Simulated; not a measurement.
Ti12H2N13: geometry relaxation (part 4 of 4)

Ti12H2N13 (slab, 27 atoms in the cell); DFT PBE+D3(BJ), scalar-relativistic, plane waves, PAW, spin-polarised; cutoff 420 eV, 3×3×1 k-mesh, Gaussian smearing of 0.1 eV, collinear spins. The structure derives from an entry of the Crystallography Open Database. The input holds or restrains some coordinates. It belongs to a series of runs on one base structure; here: 1 NH2 a cell, anchor, over a hollow N-N site.

**Trajectory as extended XYZ, continued**
```
27
Lattice="5.9476 0.0000 0.0000 0.0000 5.9476 0.0000 0.0000 0.0000 22.8195" Properties=species:S:1:pos:R:3:forces:R:3 step=4 energy=-35063.85042
Ti    1.4869    1.4869    8.0000    0.0644   0.0004   1.5380
Ti    1.4869    4.4607    8.0000   -0.0685  -0.0011   1.5990
Ti    4.4607    1.4869    8.0000   -0.0644  -0.0004   1.5380
Ti    4.4607    4.4607    8.0000    0.0685   0.0011   1.5990
N     2.9738    2.9738    8.0000    0.0001  -0.0096  -1.6472
N     2.9738    0.0000    8.0000   -0.0001   0.0096  -1.6472
N     0.0000    2.9738    8.0000   -0.0003  -0.0416  -1.4373
N     0.0000    0.0000    8.0000    0.0003   0.0416  -1.4373
Ti    2.9741    2.9659   10.0548   -0.0021  -0.1647   0.0090
Ti    2.9736    0.0079   10.0548    0.0021   0.1647   0.0090
Ti    0.0001    2.9406   10.0785   -0.0021  -0.1327   0.0103
Ti   -0.0001    0.0333   10.0785    0.0021   0.1327   0.0103
N     4.4708    4.4609   10.0341   -0.0022  -0.0012   0.0034
N     4.4609    1.4868   10.0844    0.0101   0.0024  -0.0882
N     1.4768    4.4606   10.0341    0.0022   0.0012   0.0034
N     1.4867    1.4870   10.0844   -0.0101  -0.0024  -0.0882
Ti    4.4773    4.4616   12.0305    0.0615  -0.0040  -0.0366
Ti    4.3948    1.4879   12.2311   -0.0450  -0.0204   0.0015
Ti    1.4704    4.4599   12.0305   -0.0615   0.0040  -0.0366
Ti    1.5529    1.4860   12.2311    0.0450   0.0204   0.0015
N     0.0006    0.0023   12.2643   -0.0046  -0.0052   0.0025
N    -0.0006    2.9716   12.2643    0.0046   0.0052   0.0025
N     2.9739   -0.0779   12.0932   -0.0071   0.0041   0.0232
N     2.9737    3.0517   12.0932    0.0071  -0.0041   0.0232
N     2.9738    1.4869   13.9970    0.0000   0.0000   0.1435
H     2.9570    0.6583   14.6027    0.0356   0.0993  -0.0490
H     2.9907    2.3156   14.6027   -0.0356  -0.0993  -0.0490
27
Lattice="5.9476 0.0000 0.0000 0.0000 5.9476 0.0000 0.0000 0.0000 22.8195" Properties=species:S:1:pos:R:3:forces:R:3 step=5 energy=-35063.85702
Ti    1.4869    1.4869    8.0000    0.0597  -0.0003   1.4872
Ti    1.4869    4.4607    8.0000   -0.0708  -0.0002   1.6252
Ti    4.4607    1.4869    8.0000   -0.0597   0.0003   1.4872
Ti    4.4607    4.4607    8.0000    0.0708   0.0002   1.6252
N     2.9738    2.9738    8.0000    0.0002   0.0235  -1.6329
N     2.9738    0.0000    8.0000   -0.0002  -0.0235  -1.6329
N     0.0000    2.9738    8.0000   -0.0002  -0.0155  -1.4454
N     0.0000    0.0000    8.0000    0.0002   0.0155  -1.4454
Ti    2.9739    2.9535   10.0571   -0.0008  -0.0792  -0.0347
Ti    2.9737    0.0203   10.0571    0.0008   0.0792  -0.0347
Ti    0.0001    2.9296   10.0781    0.0000  -0.0368   0.0008
Ti   -0.0001    0.0442   10.0781    0.0000   0.0368   0.0008
N     4.4711    4.4607   10.0333   -0.0114   0.0010   0.0034
N     4.4627    1.4870   10.0767   -0.0239  -0.0014   0.0249
N     1.4766    4.4607   10.0333    0.0114  -0.0010   0.0034
N     1.4849    1.4868   10.0767    0.0239   0.0014   0.0249
Ti    4.4803    4.4613   12.0262    0.0087  -0.0037   0.0095
Ti    4.3911    1.4874   12.2371   -0.0254   0.0052  -0.0081
Ti    1.4674    4.4602   12.0262   -0.0087   0.0037   0.0095
Ti    1.5566    1.4864   12.2371    0.0254  -0.0052  -0.0081
N     0.0001    0.0031   12.2662   -0.0011  -0.0393  -0.0227
N    -0.0001    2.9707   12.2662    0.0011   0.0393  -0.0227
N     2.9734   -0.0753   12.0963    0.0072  -0.0320   0.0130
N     2.9742    3.0492   12.0963   -0.0072   0.0320   0.0130
N     2.9738    1.4869   14.0132    0.0000   0.0000  -0.0907
H     2.9809    0.6630   14.6184   -0.0129  -0.0533   0.0254
H     2.9668    2.3108   14.6184    0.0129   0.0533   0.0254
27
Lattice="5.9476 0.0000 0.0000 0.0000 5.9476 0.0000 0.0000 0.0000 22.8195" Properties=species:S:1:pos:R:3:forces:R:3 step=6 energy=-35063.85845
Ti    1.4869    1.4869    8.0000    0.0525  -0.0001   1.4649
Ti    1.4869    4.4607    8.0000   -0.0767  -0.0001   1.6186
Ti    4.4607    1.4869    8.0000   -0.0525   0.0001   1.4649
Ti    4.4607    4.4607    8.0000    0.0767   0.0001   1.6186
N     2.9738    2.9738    8.0000    0.0000   0.0382  -1.6418
N     2.9738    0.0000    8.0000    0.0000  -0.0382  -1.6418
N     0.0000    2.9738    8.0000    0.0001  -0.0031  -1.4543
N     0.0000    0.0000    8.0000   -0.0001   0.0031  -1.4543
Ti    2.9738    2.9479   10.0552    0.0001  -0.0277  -0.0154
Ti    2.9738    0.0260   10.0552   -0.0001   0.0277  -0.0154
Ti    0.0000    2.9258   10.0772   -0.0003  -0.0167  -0.0082
Ti    0.0000    0.0480   10.0772    0.0003   0.0167  -0.0082
N     4.4705    4.4607   10.0320   -0.0022   0.0006   0.0008
N     4.4619    1.4869   10.0754   -0.0024   0.0001   0.0374
N     1.4772    4.4608   10.0320    0.0022  -0.0006   0.0008
N     1.4857    1.4869   10.0754    0.0024  -0.0001   0.0374
Ti    4.4811    4.4609   12.0236   -0.0114  -0.0008   0.0064
Ti    4.3891    1.4872   12.2350   -0.0062  -0.0036  -0.0182
Ti    1.4665    4.4605   12.0236    0.0114   0.0008   0.0064
Ti    1.5585    1.4866   12.2350    0.0062   0.0036  -0.0182
N    -0.0001    0.0007   12.2625    0.0015  -0.0132  -0.0036
N     0.0001    2.9731   12.2625   -0.0015   0.0132  -0.0036
N     2.9738   -0.0765   12.0948   -0.0001  -0.0261   0.0102
N     2.9739    3.0504   12.0948    0.0001   0.0261   0.0102
N     2.9738    1.4869   14.0065    0.0000   0.0000  -0.0312
H     2.9724    0.6626   14.6118    0.0030  -0.0405   0.0189
H     2.9753    2.3113   14.6118   -0.0030   0.0405   0.0189
27
Lattice="5.9476 0.0000 0.0000 0.0000 5.9476 0.0000 0.0000 0.0000 22.8195" Properties=species:S:1:pos:R:3:forces:R:3 step=7 energy=-35063.85887
Ti    1.4869    1.4869    8.0000    0.0485   0.0000   1.4722
Ti    1.4869    4.4607    8.0000   -0.0796   0.0000   1.6235
Ti    4.4607    1.4869    8.0000   -0.0485   0.0000   1.4722
Ti    4.4607    4.4607    8.0000    0.0796   0.0000   1.6235
N     2.9738    2.9738    8.0000    0.0000   0.0466  -1.6352
N     2.9738    0.0000    8.0000    0.0000  -0.0466  -1.6352
N     0.0000    2.9738    8.0000    0.0000   0.0038  -1.4519
N     0.0000    0.0000    8.0000    0.0000  -0.0038  -1.4519
Ti    2.9738    2.9446   10.0553    0.0003  -0.0022  -0.0076
Ti    2.9739    0.0292   10.0553   -0.0003   0.0022  -0.0076
Ti    0.0000    2.9236   10.0774   -0.0001  -0.0033  -0.0091
Ti    0.0000    0.0503   10.0774    0.0001   0.0033  -0.0091
N     4.4700    4.4607   10.0323    0.0044   0.0001   0.0007
N     4.4616    1.4869   10.0779    0.0041   0.0001   0.0155
N     1.4777    4.4607   10.0323   -0.0044  -0.0001   0.0007
N     1.4860    1.4869   10.0779   -0.0041  -0.0001   0.0155
Ti    4.4807    4.4608   12.0241   -0.0055  -0.0002  -0.0071
Ti    4.3879    1.4870   12.2346    0.0082  -0.0014  -0.0037
Ti    1.4670    4.4607   12.0241    0.0055   0.0002  -0.0071
Ti    1.5597    1.4868   12.2346   -0.0082   0.0014  -0.0037
N     0.0000   -0.0009   12.2620    0.0000   0.0060   0.0008
N     0.0000    2.9747   12.2620    0.0000  -0.0060   0.0008
N     2.9739   -0.0784   12.0962   -0.0009   0.0000   0.0020
N     2.9738    3.0522   12.0962    0.0009   0.0000   0.0020
N     2.9738    1.4869   14.0072    0.0000   0.0000   0.0029
H     2.9729    0.6613   14.6126    0.0019  -0.0009  -0.0015
H     2.9748    2.3125   14.6126   -0.0019   0.0009  -0.0015
```

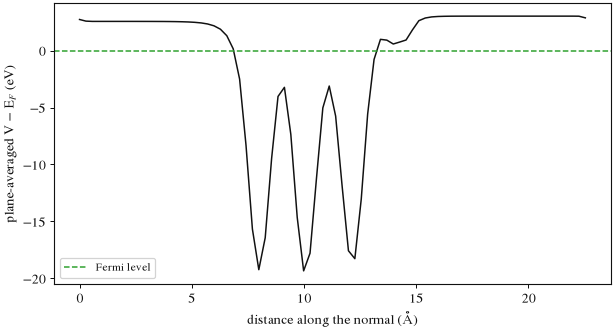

Plane average of the electrostatic potential energy of an electron across the cell, from the Fermi level. The vacuum level lies 3.02 eV above the Fermi level on the upper side and 2.56 eV on the lower.

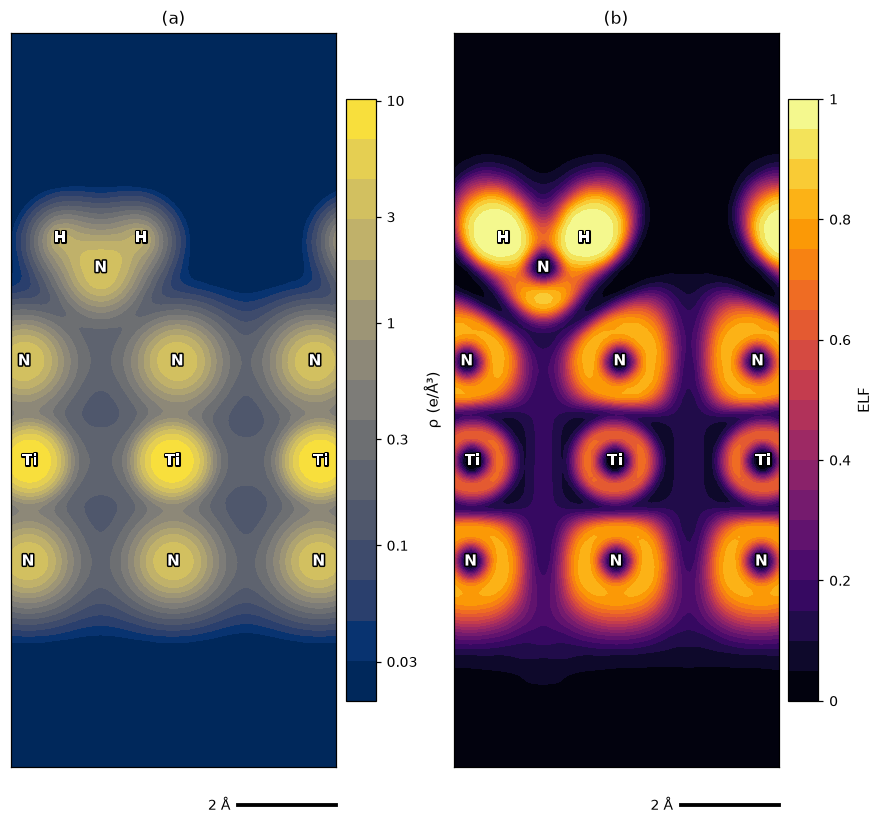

(a) valence charge density (pseudo); (b) ELF on the (100) plane of the calculation cell, a cut from vacuum to vacuum. Ti–N (2.06 Å): the density is about 0.59 e/Å³ at the midpoint; the ELF is about 0.20 at the midpoint; no shared pair; the contact is polar. Ti–N (2.06 Å): ρ is about 0.59 e/Å³ halfway; the ELF is about 0.20 at the midpoint; a polar contact without a shared pair, in a metal. The density dies away to nearly zero in the vacuum. The strong features right at Ti lie inside the PAW spheres (semicore, d or f shells) and say nothing about bonding. In a PAW calculation such maps are meaningful between the atoms, not at the nuclei.

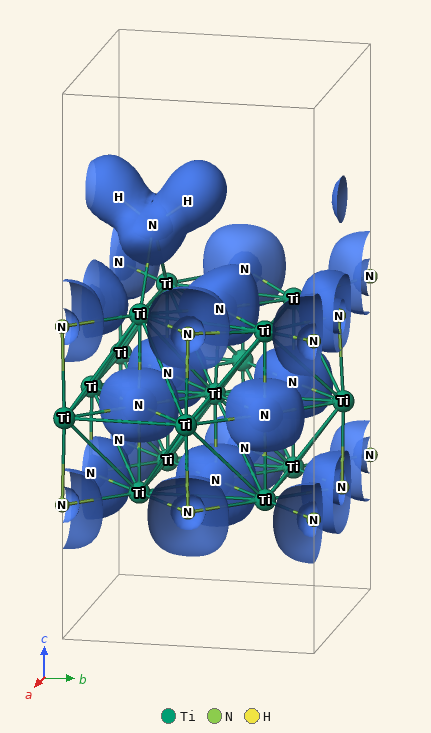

Isosurface of the electron localisation function at 0.65 (blue), seen slightly off an axis. Only the valence region is drawn (cores and ρ < 0.01 e/Å³ removed). Sticks mark near contacts. Along the contacts the grid gives the following. N–H (1.02 Å): the ELF climbs to about 1 towards the hydrogen (a covalent bond by its length). Ti–N (1.99 Å): the ELF is about 0.25 at the midpoint; a polar contact without a shared pair, in a metal.

This output came from the following input.

**Input file**
```yaml
crystal:
  lattice:
    - [5.9476498275, 0.0, 0.0]
    - [0.0, 5.9476498275, 0.0]
    - [0.0, 0.0, 22.8194748488]
  atoms:
    - { symbol: Ti, position: [0.25, 0.25, 0.3505777435] }
    - { symbol: Ti, position: [0.25, 0.75, 0.3505777435] }
    - { symbol: Ti, position: [0.75, 0.25, 0.3505777435] }
    - { symbol: Ti, position: [0.75, 0.75, 0.3505777435] }
    - { symbol: "N", position: [0.5, 0.5, 0.3505777435] }
    - { symbol: "N", position: [0.5, 0.0, 0.3505777435] }
    - { symbol: "N", position: [0.0, 0.5, 0.3505777435] }
    - { symbol: "N", position: [0.0, 0.0, 0.3505777435] }
    - { symbol: Ti, position: [0.5, 0.5, 0.4409237363] }
    - { symbol: Ti, position: [0.5, 0.0, 0.4409237363] }
    - { symbol: Ti, position: [0.0, 0.5, 0.4409237363] }
    - { symbol: Ti, position: [0.0, 0.0, 0.4409237363] }
    - { symbol: "N", position: [0.75, 0.75, 0.4398317539] }
    - { symbol: "N", position: [0.75, 0.25, 0.4398317539] }
    - { symbol: "N", position: [0.25, 0.75, 0.4398317539] }
    - { symbol: "N", position: [0.25, 0.25, 0.4398317539] }
    - { symbol: Ti, position: [0.75, 0.75, 0.5277964908] }
    - { symbol: Ti, position: [0.75, 0.25, 0.5277964908] }
    - { symbol: Ti, position: [0.25, 0.75, 0.5277964908] }
    - { symbol: Ti, position: [0.25, 0.25, 0.5277964908] }
    - { symbol: "N", position: [0.0, 0.0, 0.5361670868] }
    - { symbol: "N", position: [0.0, 0.5, 0.5361670868] }
    - { symbol: "N", position: [0.5, 0.0, 0.5361670868] }
    - { symbol: "N", position: [0.5, 0.5, 0.5361670868] }
    - { symbol: "N", position: [0.5, 0.25, 0.6115413016], spin: 1.0 }
    - { symbol: H, position: [0.5293074419, 0.1162093088, 0.6384416281] }
    - { symbol: H, position: [0.4706925581, 0.3837906912, 0.6384416281] }
basis:
  ecutwfc: 420
kpoints:
  mp_grid: { grid: [3, 3, 1] }
hamiltonian:
  xc: pbe
  dispersion: d3bj
scf:
  occupations: { method: gaussian, width: 0.1 }
output:
  forces: true
  eigenvalues: true
  populations: true
  write_density: true
  write_potential: true
  elf: true
  volumetric_format: npy
magnetization:
  spin_polarized: true
relax:
  adjacent_minimum: "off"
  f_tol: 0.04
  max_steps: 100
  constraints: [{ sites: [0, 1, 2, 3, 4, 5, 6, 7] }]
efield:
  axis: 3
  dipole_correction: true
  ramp_width: 0.04
```

Command:
```bash
dft run input.yaml --threads 8 --pin off --max-ram 20480MiB --backend cpu --events-out ev --progress --plain --runs-dir out
```

**Key numbers**

- outcome: converged under the restraints of the input
- electrons treated: 211
- free energy: −35063.8589 eV
- work function, top face: 3.02 eV
- work function, bottom face: 2.56 eV
- Fermi energy: 2.998 eV
- gap on the k-point mesh: none (metallic)
- net moment of the cell: 0.00 μB
- integrated absolute moment: 0.00 μB
- final volume: 807.23 Å³
- work function (upper face): 3.02 eV
- largest force (length of the vector) at the end, held atoms and coordinates included: 1.636 eV/Å
- hardware: 8 threads of Arm Neoverse V1, 24 GiB of memory available, shared host
- wall time: 4.4 min (CPU time 34 min)
- peak memory: 4 GiB

The program warns: starting moments were lost or changed; the exchange-correlation potential is rough where the density is thin.
